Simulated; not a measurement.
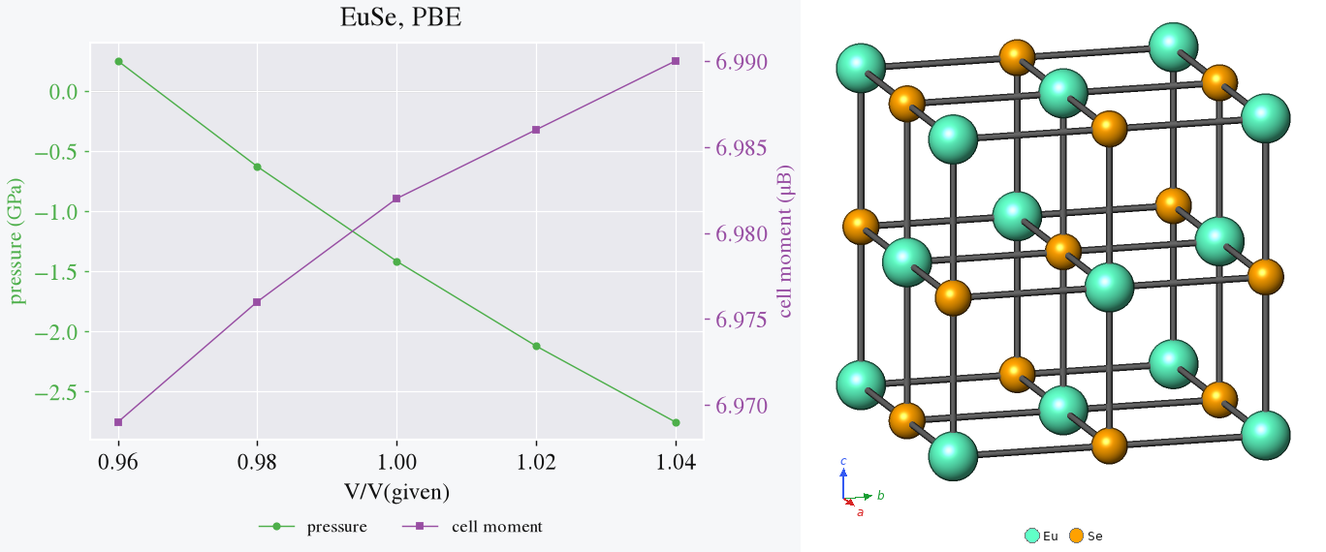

The picture above shows the pressure and cell moment against V/V(given) for EuSe, space group Fm-3m (No. 225). The conventional cell is drawn beside the plot.

Cell as given: a = 4.369 Å, b = 4.369 Å, c = 4.369 Å, α = 60.00°, β = 60.00°, γ = 60.00°; 2 atoms.

How it was computed, with an electronic-structure code: periodic Kohn-Sham DFT of a crystal at fixed atoms, scaled to the stated factor times the given cell; pressure positive in compression. Level: PBE, collinear spin. The state reached is ferromagnetic.

- method: frozen-core PAW
- relativity: scalar
- k mesh: 12×12×12
- occupations: Fermi–Dirac
- smearing width: 0.08 eV
- wave cutoff: 420 eV
- PAW set: soft_2

V(given) is 29.47 Å³/atom.

**What does the pressure do across the range?**

It falls from 0.249 GPa at V/V(given) 0.96 to −2.753 GPa at 1.04, and changes sign near 0.97.

**Read off the course of the cell moment.**

It rises from 6.969 μB at V/V(given) 0.96 to 6.990 μB at 1.04.

**What does the calculation give for the volume at zero pressure from a fit of the pressures?**

28.5 Å³/atom.

**What does the calculation give for the bulk modulus from that fit?**

43.2 GPa.

Caveats: no spin-orbit coupling on heavy atoms; open f shell, the state may not be the lowest.

Timing: 5 timed runs behind this (inputs of 2 atoms) needed 24 to 39 s of wall time each (median 27 s), on one thread of Arm Neoverse V1. Launch command: `dft run input.yaml --threads 1 --pin off --max-ram 3072MiB --backend cpu --events-out ev --progress --plain --runs-dir out`. The hosts were shared, and the program was a development build.
